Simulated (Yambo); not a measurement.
System: diamond-type Si, space group Fd-3m, 2 atoms in the primitive cell; cubic a = 5.444 Å. Starting point: PBEsol, PseudoDojo 0.4.1 SR PBEsol standard, no spin polarisation, no spin-orbit coupling, 4×4×4 k mesh, 490 eV cutoff, fixed occupations (Yambo 5.3.0). Many-body step: G0W0 with frequency dependence of W multipole, bands in the response 154, bands in the self-energy 154, cutoff of the response matrix 6 Ry and cutoff of exchange and Vxc 36 Ry.

In PBEsol the smallest gap over these k points is 0.61 eV, with direct gaps of 2.51 eV at Γ and 3.47 eV at X.

### What does G0W0 give?

Over the k points that were corrected, the smallest gap goes from 0.61 eV in PBEsol (Γ to X) to 1.29 eV in G0W0 (Γ to X), a change of +0.68 eV (+112 %). Counted from the valence top, the lowest empty level moves by +0.67 eV at Γ and +0.68 eV at X: a spread of 0.01 eV on a mean of 0.68 eV, so one scissor shift describes this level well. Only two empty levels a point were corrected, so a higher one could drop under them. The quasiparticle weight (renormalisation factor) lies between 0.74 and 0.78 for the top filled and first empty levels.

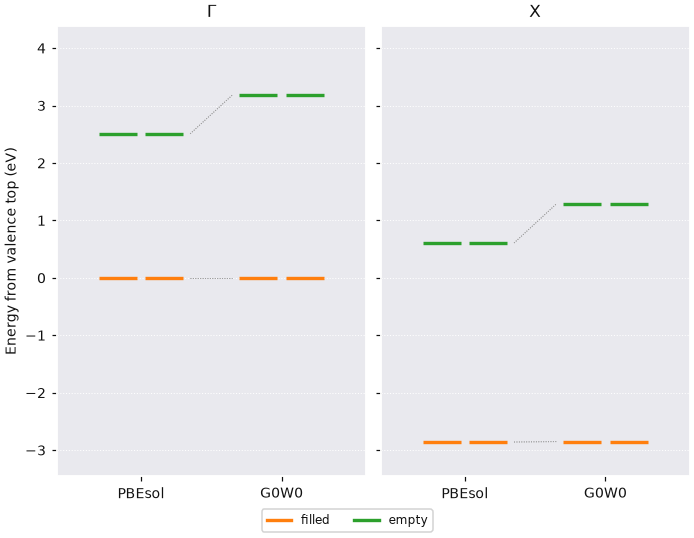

Levels at Γ and X in PBEsol and in G0W0, each set counted from its own valence top. Only the states that were corrected are drawn, so degenerate partners can be missing.

```csv
k point,PBEsol direct gap (eV),G0W0 direct gap (eV)
Γ,2.51,3.19
X,3.47,4.14
```

The k mesh is coarse (spacing up to 0.50 Å⁻¹), so the values aren't converged. This k mesh misses the band edges, so its gaps are larger than the crystal's. Bands, cutoffs and mesh are finite, so these values aren't at the basis limit.

Cost: the Yambo run behind this (2 atoms in its input) took 92 s of wall time on one thread of Arm Neoverse V2. The host was shared with other jobs. The ground-state run before it isn't counted.
